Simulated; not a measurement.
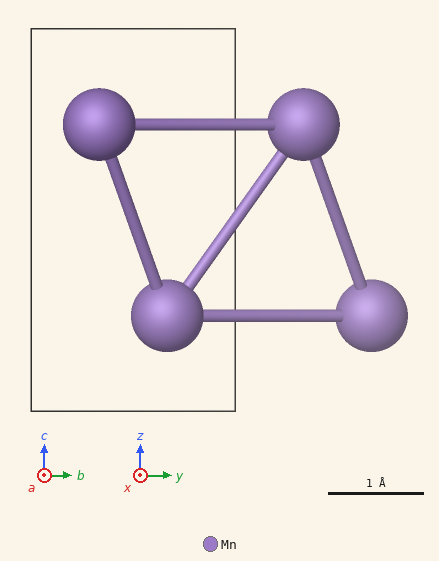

A scan of solid Mn (P6_3/mmc): the ratio of the cell's length along z to its lengths across, counted as 1 for the reference, is changed at fixed volume (a c/a path), with the atoms kept at their fractional coordinates. x, y and z are the Cartesian axes of the input. The picture shows the reference cell. A ball-and-stick model of the cell of the calculation, repeated 2 × 2 × 1 with one cell outlined, seen along the a axis.

Level of theory: DFT PBE, scalar-relativistic, plane waves, PAW. Settings: plane-wave cutoff 420 eV; k-point mesh 24 × 24 × 14; occupations gaussian; smearing width 0.15 eV; no spin polarisation. Energies (free energies at the smearing named) are counted from the cell as listed in its source, which wasn't relaxed.

The input:
```yaml
crystal:
  lattice:
    - [2.4836457705, 0.0, 0.0]
    - [-1.2418228852, 2.1509003313, 0.0]
    - [0.0, 0.0, 4.026195]
  atoms:
    - { symbol: Mn, position: [0.6666666667, 0.3333333333, 0.75] }
    - { symbol: Mn, position: [0.3333333333, 0.6666666667, 0.25] }
basis:
  ecutwfc: 420
kpoints:
  mp_grid: { grid: [24, 24, 14] }
hamiltonian:
  xc: pbe
scf:
  occupations: { method: gaussian, width: 0.15 }
output:
  forces: true
  stress: true
  eigenvalues: true
```

Give the energy at each point (the relative ratio: 0.80, 0.85, 0.92, 0.96, 1.00, 1.05, 1.10, 1.20, 1.30).

| axial ratio over its reference value | E − E(ref) (meV/atom) |
| --- | --- |
| 0.80 | 260 |
| 0.85 | 154 |
| 0.92 | 46 |
| 0.96 | 11 |
| 1.00 | 0 |
| 1.05 | 21 |
| 1.10 | 78 |
| 1.20 | 276 |
| 1.30 | 545 |

Of the computed points the lowest is at the relative ratio 1.00, 0 meV/atom. The end points stand at 260 meV/atom (0.80) and 545 meV/atom (1.30). The unrelaxed reference is under a pressure of −1.2 GPa. The distortion keeps the space group P6_3/mmc. At the relative ratio 1.30 the cell of the drawing goes a 2.484 → 2.276 Å, b 2.484 → 2.276 Å, c 4.026 → 4.796 Å.

Timing: 9 of the runs behind this (PBE single point; inputs of 2 atoms) took 6.1 to 6.9 s of wall time each (median 6.5 s), on one thread (processor not recorded). The program was a development build.
